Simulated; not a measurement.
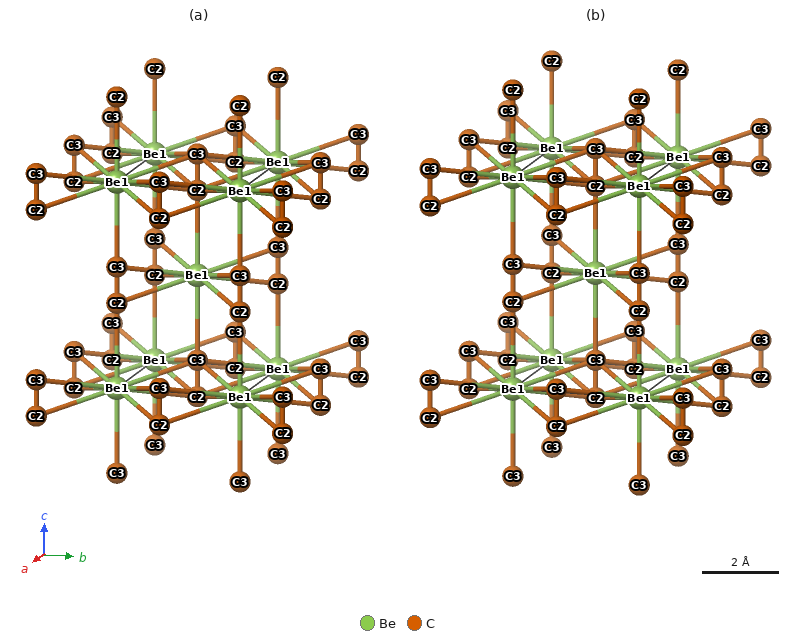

Left: a symmetric starting cell of BeC2 (made from another compound by putting Be in place of Sr). Right: the same structure after one change, at the same scale. Style: ball-and-stick. Shown: the conventional cell (2 times the calculation's cell), slightly off an axis. Lengths and directions refer to the drawn axes.

The calculation used DFT PBEsol, scalar-relativistic, plane waves, PAW. (plane-wave cutoff 420 eV; k-point mesh 14 × 14 × 14; occupations gaussian; smearing width 0.02 eV; no spin polarisation)

### Which change leads from the left to the right?

All lengths are scaled by +2.6 % (volume +8.1 %), the atoms keeping their fractional coordinates. No relaxation follows. The starting cell wasn't computed here and needn't be at equilibrium, so the pressure needn't be due to the change alone.

### And its effect?

The pressure is 39.4 GPa (not all of it need come from the change, since the unchanged cell can be under pressure at this level too). The principal stresses (compression positive) are 144.8 GPa along c and −13.3 GPa across it. The largest forces, 42 eV/Å, act on C2 and C3; on C3 it points along +c. Some distances before and after: Be–C 2.461 → 2.526 Å, Be–C 2.310 → 2.371 Å, C–C 0.987 → 1.013 Å. The space group stays I4/mmm (No. 139).

Run time: the PBEsol single point behind this (3 atoms in its input) took 15 s of wall time on one thread (processor not recorded). The command was `dft run input.yaml --threads 1 --pin off --max-ram 1331MiB --backend cpu --events-out ev --progress --plain --runs-dir out`. The program was a development build.
